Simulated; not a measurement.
Start from this file.

```cif
data_structure
_symmetry_space_group_name_H-M 'P 1'
_symmetry_Int_Tables_number 1
_cell_length_a 3.1407
_cell_length_b 3.1407
_cell_length_c 28.0139
_cell_angle_alpha 90.000
_cell_angle_beta 90.000
_cell_angle_gamma 120.000
_cell_volume 239.31
loop_
_atom_site_label
_atom_site_type_symbol
_atom_site_fract_x
_atom_site_fract_y
_atom_site_fract_z
_atom_site_occupancy
Mo1 Mo 0.66667 0.33333 0.50000 1
Mo2 Mo 0.33333 0.66667 0.27553 1
Mo3 Mo 0.33333 0.66667 0.72447 1
S1 S 0.33333 0.66667 0.55566 1
S2 S 0.66667 0.33333 0.33120 1
S3 S 0.66667 0.33333 0.78008 1
S4 S 0.33333 0.66667 0.44434 1
S5 S 0.66667 0.33333 0.21992 1
S6 S 0.66667 0.33333 0.66880 1
```

Give a crystallographic description of this input.

Answer. Formula: MoS$_{2}$. There are 9 atoms in the cell: 3 Mo, 6 S. The Mo atoms are each bonded to six S in a trigonal prismatic arrangement at 2.39 Å. About every S there are three Mo in a trigonal pyramidal arrangement at 2.39 Å. Some metal-metal contacts may not be counted. The contacts within bonding distance build MoS2 layers parallel to (001).

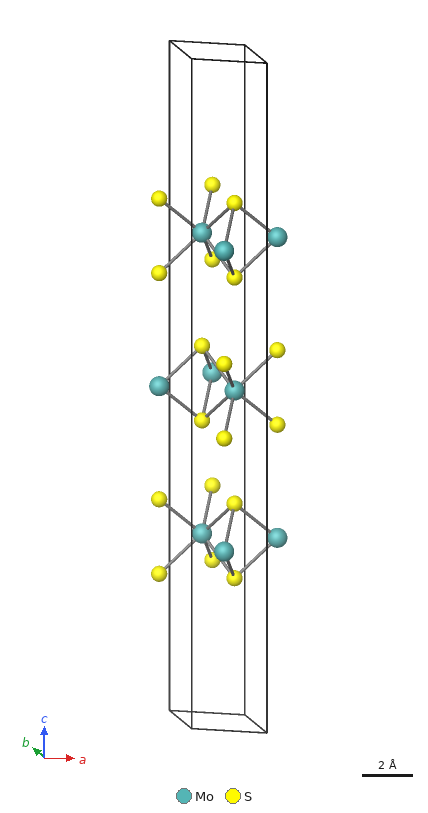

This ball-and-stick model is shown slightly off an axis. The frame is the simulation cell; atoms at its boundary are shown with their periodic copies. Periodic images bonded to atoms of the box are shown as well.

The cell started as a structure listed in the Materials Project. A relaxation with the program, DFT PBEsol, scalar-relativistic, plane waves, PAW gave the geometry drawn.

The PBEsol cell relaxation behind this (9 atoms in its input) took 2.2 min of wall time on 2 threads of Intel Xeon at 2.5 GHz (Skylake/Cascade Lake), with a peak memory of 0.6 GiB. Command: `dft run input.yaml --threads 2 --pin off --max-ram 5120MiB --backend cpu --events-out ev --progress --plain --runs-dir out`. The host was shared with other jobs. The program was a development build.
